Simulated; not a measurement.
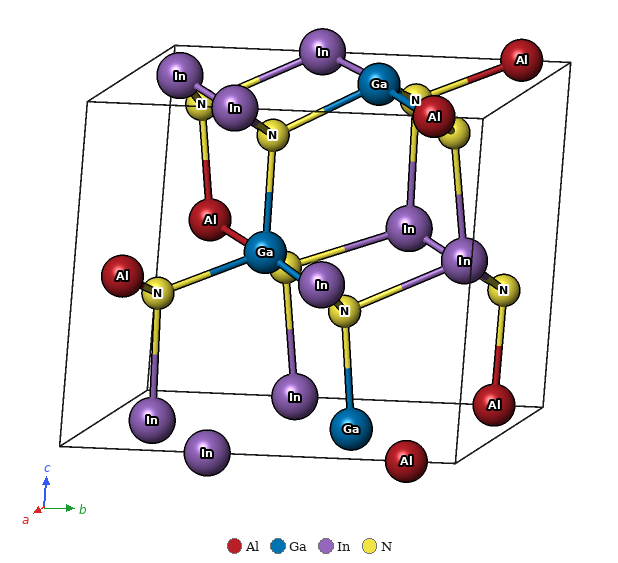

View slightly off an axis, drawn as a ball-and-stick model. The conventional unit cell is outlined; an atom on or near a face, edge or corner is repeated at each equivalent position.

Cell: a = 5.72 Å, b = 6.69 Å, c = 5.72 Å, α = 90.00°, β = 108.44°, γ = 90.00°.

Sticks mark Al–N up to 2.40 Å, Ga–N up to 2.46 Å, In–N up to 2.72 Å (cut-off distances).

The composition is AlIn$_{2}$GaN$_{4}$.

Space group?

Answer. Pc (No. 7).

What is the topology of the bonding, in broad terms?

Answer. The bonds build a three-dimensional framework.

The structure was taken from a structure listed in the Materials Project, with elements exchanged, so it need not be a known form of the compound. It is drawn as it came out of a relaxation with the program, DFT PBEsol, scalar-relativistic, plane waves, PAW.

The PBEsol cell relaxation behind this (16 atoms in its input) took 4.6 min (wall time) on 2 threads of Intel Xeon 6975P-C (Granite Rapids), with a peak memory of 1.7 GiB. The host was shared, so the time is rough. The program was a development build.
